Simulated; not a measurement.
Take the following structure.

```cif
data_structure
_symmetry_space_group_name_H-M 'A m m 2'
_symmetry_Int_Tables_number 38
_cell_length_a 4.0879
_cell_length_b 5.7812
_cell_length_c 5.7812
_cell_angle_alpha 90.000
_cell_angle_beta 90.000
_cell_angle_gamma 90.000
_cell_volume 136.63
loop_
_atom_site_label
_atom_site_type_symbol
_atom_site_symmetry_multiplicity
_atom_site_Wyckoff_symbol
_atom_site_fract_x
_atom_site_fract_y
_atom_site_fract_z
_atom_site_occupancy
Sr1 Sr 2 a 0.00000 0.00000 0.00000 1
Te1 Te 2 b 0.50000 0.50000 0.95108 1
```

Give a crystallographic description of this input.

The stoichiometry is SrTe. The lattice is base-centred orthorhombic and the space group Amm2 (No. 38). There are 4 atoms in the cell: 2 Sr, 2 Te. The polyhedra are SrTe8 cubes; they share corners, edges and faces. Each Sr has eight Te in a distorted cubic arrangement at 3.31 to 3.77 Å. Around each Te lie eight Sr in a distorted cubic arrangement at 3.31 to 3.77 Å. The bonds build a three-dimensional framework.

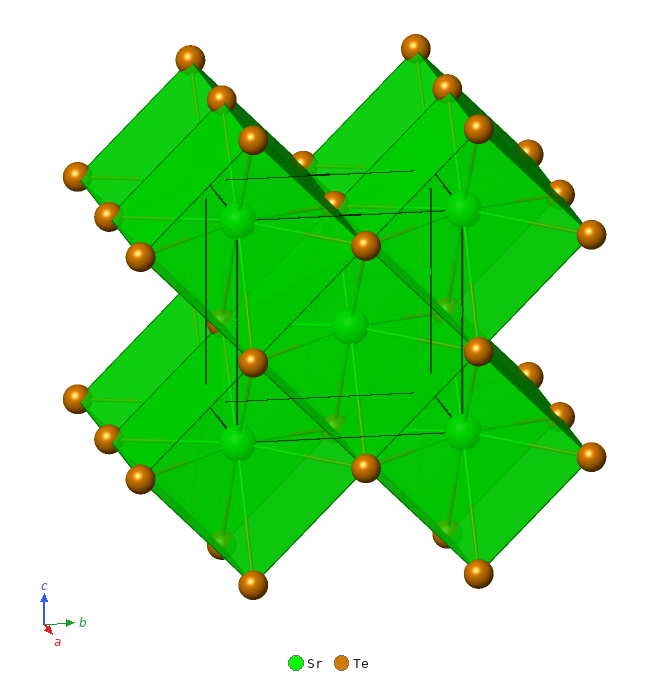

This polyhedral model is shown slightly off an axis. The frame is the conventional unit cell; atoms at its boundary are shown with their periodic copies. A few atoms beyond the faces are included.

Source of the structure: a structure listed in the Materials Project. The cell was then strained or its atoms displaced on purpose. The program was used for an electronic-structure calculation on it.

Cost: the PBE single point behind this (2 atoms in its input) needed 6.7 s on one thread (processor not recorded). The program was a development build.
